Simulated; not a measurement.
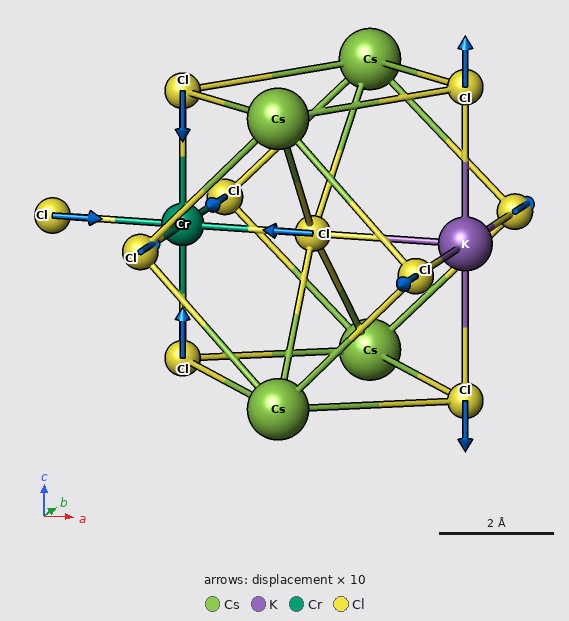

A relaxation of solid Cs$_{2}$KCrCl$_{6}$ (set up in Fm-3m). The starting structure is drawn; blue arrows show the displacements (the part carried along by the change of the cell is left out), magnified 10 times.

A ball-and-stick model of the atoms within 5.0 Å of the atom that moves most (axes of the conventional cell (4 times the calculation's cell)), seen slightly off an axis. Lengths and directions refer to the drawn axes.

Case: Na replaced by K, relaxed.

The calculation used DFT PBE+D3(BJ), scalar-relativistic, plane waves, PAW.

Input
```yaml
crystal:
  lattice:
    - [0.0, 5.2198573978, 5.2198573978]
    - [5.2198573978, 0.0, 5.2198573978]
    - [5.2198573978, 5.2198573978, 0.0]
  atoms:
    - { symbol: Cs, position: [0.25, 0.25, 0.25] }
    - { symbol: Cs, position: [0.75, 0.75, 0.75] }
    - { symbol: K, position: [0.5, 0.5, 0.5] }
    - { symbol: Cr, position: [0.0, 0.0, 0.0], spin: 2.97 }
    - { symbol: Cl, position: [0.7698261817, 0.2301738183, 0.2301738183] }
    - { symbol: Cl, position: [0.2301738183, 0.7698261817, 0.7698261817] }
    - { symbol: Cl, position: [0.2301738183, 0.7698261817, 0.2301738183] }
    - { symbol: Cl, position: [0.7698261817, 0.2301738183, 0.7698261817] }
    - { symbol: Cl, position: [0.2301738183, 0.2301738183, 0.7698261817] }
    - { symbol: Cl, position: [0.7698261817, 0.7698261817, 0.2301738183] }
basis:
  ecutwfc: 420
kpoints:
  mp_grid: { grid: [4, 4, 4] }
hamiltonian:
  xc: pbe
  dispersion: d3bj
scf:
  occupations: { method: gaussian, width: 0.02 }
output:
  forces: true
  stress: true
  eigenvalues: true
  populations: true
magnetization:
  spin_polarized: true
relax:
  adjacent_minimum: "off"
  f_tol: 0.025
  max_steps: 70
  cell: { stress_tol: 0.12 }
```

Launched with:
```bash
dft run input.yaml --threads 2 --pin off --max-ram 5120MiB --backend cpu --events-out ev --progress --plain --runs-dir out
```

Q: Describe the change and its energy.

A: The energy falls by 23.7 meV per atom in 2 accepted moves (3 points after the start). Largest force component: 0.81 eV/Å at the start, 0.0081 eV/Å at the end. Pressure: 0.39 GPa at the start and 0.06 GPa at the end. At 1 point the geometry stayed and the basis and grid were re-selected for the new cell (energy shift of 0.1 meV per atom at most each time). The largest moves relative to the cell, 0.094 Å, are those of Cl5, Cl6, Cl7, Cl8, Cl9 and Cl10. Cl5 goes along −a. Cs and Cr and K stay in place. The volume changes by +5.6 %, with a = b = c 10.440 → 10.631 Å (+1.8 %). Near-neighbour distances that change, for instance: K3–Cl10 2.817 → 2.963 Å, Cs1–Cl10 3.697 → 3.771 Å, Cr4–Cl10 2.403 → 2.353 Å. Bond angles that change, for instance: Cs1–Cl5–Cs1 173.6° → 170.7°. The space group stays Fm-3m (No. 225). Cost: 55 s on 2 threads of Arm Neoverse V1 (shared host), peak memory 0.79 GiB.
